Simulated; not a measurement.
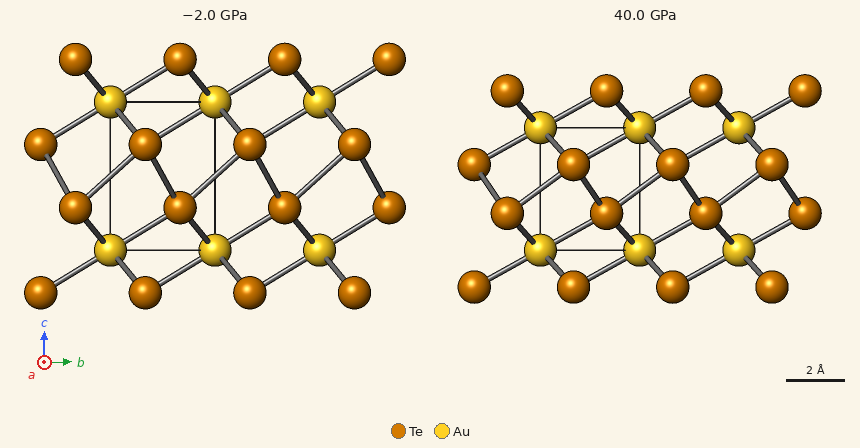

Solid Te2Au (set up in C2/m), relaxed (cell and atoms) at several target pressures. The picture shows the first and the last member. The picture is a ball-and-stick view of the cell of the calculation, reduced to other axes, repeated 1 × 2 × 1 with one cell outlined, seen along the a axis. Lengths and directions refer to the drawn axes.

Computed with an electronic-structure code: DFT PBEsol, scalar-relativistic, plane waves, PAW. Set-up: plane-wave cutoff 420 eV; k-point mesh 12 × 12 × 8 at −2.0 to 10.0, 12 × 12 × 10 at 20.0 and 40.0 GPa; occupations gaussian; smearing width 0.1 eV; no spin polarisation; cell and atoms relaxed; force threshold 0.008 eV/Å.

```csv
pressure (GPa),volume (Å³/atom),a (Å),c (Å)
−2.0,26.034,4.188,5.141
0.0,25.338,4.155,5.084
2.0,?,?,?
5.0,24.019,4.091,4.971
10.0,22.998,4.042,4.877
20.0,21.481,3.980,4.698
40.0,19.376,3.975,4.248
```

Estimate the missing row from the others, and compare with the calculation.

Answer. Murnaghan's form V = V₀(1 + B′P/B₀)^(−1/B′), with V₀ = 25.338 Å³ from the row at zero pressure, fits the other rows with B₀ = 84.6 GPa and B′ = 3.93 (largest miss 0.059 Å³). At 2.0 GPa it gives 25.338 × (1 + 3.93 × 2.0/84.6)^(−1/3.93) = 24.772 Å³ per atom. The calculation gives 24.754 Å³/atom (a = 4.127 Å, c = 5.035 Å). The estimate is 0.018 Å³/atom too high. From the first member to the last: Te–Te 3.264 → 2.851 Å, Te–Te 3.818 → 3.435 Å, Au–Te 2.835 → 2.627 Å.

The whole series:

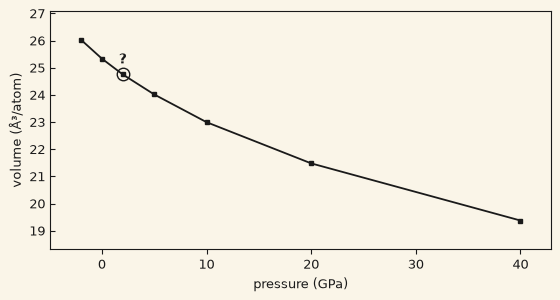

Whether another phase lies lower wasn't checked.

Timing: 7 of the runs behind this (inputs of 3 atoms) took 88 s to 5.5 min of wall time each (median 2.5 min), on one thread of AMD EPYC 9R45 (Zen 5) or Arm Neoverse V2. For example: PBEsol cell relaxation, 88 s. Launch command: `dft run input.yaml --threads 1 --pin off --max-ram 2560MiB --backend cpu --events-out ev --progress --plain --runs-dir out`. The hosts were shared, and the program was a development build.
